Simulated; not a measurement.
Input

```
crystal:
  lattice:
    - [3.3041995067, 0.0, 0.0]
    - [-1.6520997534, 2.861520712, 0.0]
    - [0.0, 0.0, 3.8465]
  atoms:
    - { symbol: "Y", position: [0.0, 0.0, 0.0] }
    - { symbol: B, position: [0.3333333333, 0.6666666667, 0.5] }
    - { symbol: B, position: [0.6666666667, 0.3333333333, 0.5] }
kpoints:
  mp_grid: { grid: [11, 11, 9] }
  band_path:
    path:
      - [0.0, 0.0, 0.0]
      - [0.5, 0.0, 0.0]
      - [0.3333333333, 0.3333333333, 0.0]
      - [0.0, 0.0, 0.0]
      - [0.0, 0.0, 0.5]
      - [0.5, 0.0, 0.5]
      - [0.3333333333, 0.3333333333, 0.5]
      - [0.0, 0.0, 0.5]
      - [0.5, 0.0, 0.5]
    npoints: 14
scf:
  occupations: { method: fermi_dirac, width: 0.03 }
hamiltonian:
  xc: pbesol
  pseudopotentials: { kind: paw }
output:
  forces: true
  stress: true
  eigenvalues: true
  efg: { contact_densities: true }
  populations: true
  bader: true
  dos: { projected: true, de: 0.2, e_range: [-14, 8] }
  write_density: true
  write_potential: true
  elf: true
  volumetric_format: npy
```

Run with:

```sh
dft run input.yaml --threads 1 --pin off --max-ram 4096MiB --backend cpu --events-out ev --progress --plain --runs-dir out
```

Below, planes, directions and counts refer to the conventional cell (a = 3.30 Å, b = 3.30 Å, c = 3.85 Å, α = 90.00°, β = 90.00°, γ = 120.00°).

Space group P6/mmm; computed pressure about −4 GPa in this cell; computed without spin polarisation.

These are results of DFT, PBEsol, PAW with the program's default frozen-core files, scalar-relativistic, not measurements.

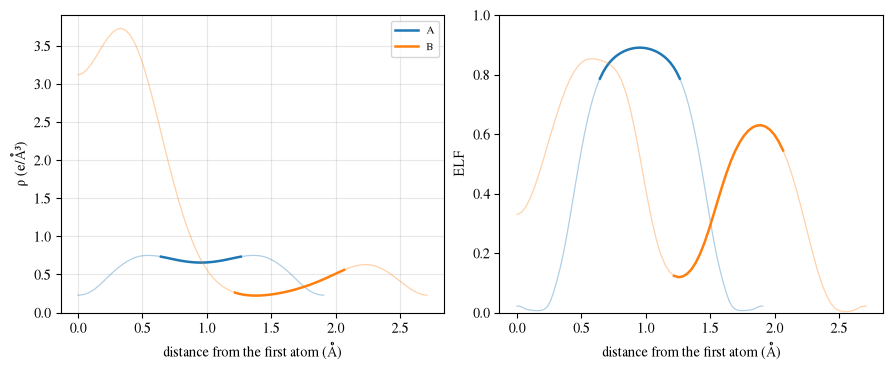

YB2. Valence pseudo-density and ELF along straight lines between neighbouring atoms. Thin, pale parts lie inside the atomic spheres.

The density is the valence pseudo-density of a PAW calculation; it isn't the true density close to the nuclei.

**Which curve belongs to which contact (B–B and Y–B)? The first atom named is at distance zero.**

Curve A: B–B (1.91 Å): ρ is about 0.66 e/Å³ halfway; the ELF peaks at about 0.90 between the atoms. Curve B: Y–B (2.71 Å): ρ at the midpoint is about 0.22 e/Å³; the ELF peaks at about 0.65 in the valence shell of B, 0.8 Å from its nucleus, and is about 0.15 at the midpoint.

Cost: the run behind this (3 atoms in its input) took 19 s of wall time on one thread of Arm Neoverse V1, with a peak memory of 0.37 GiB. The host was shared with other jobs. The program was a development build.
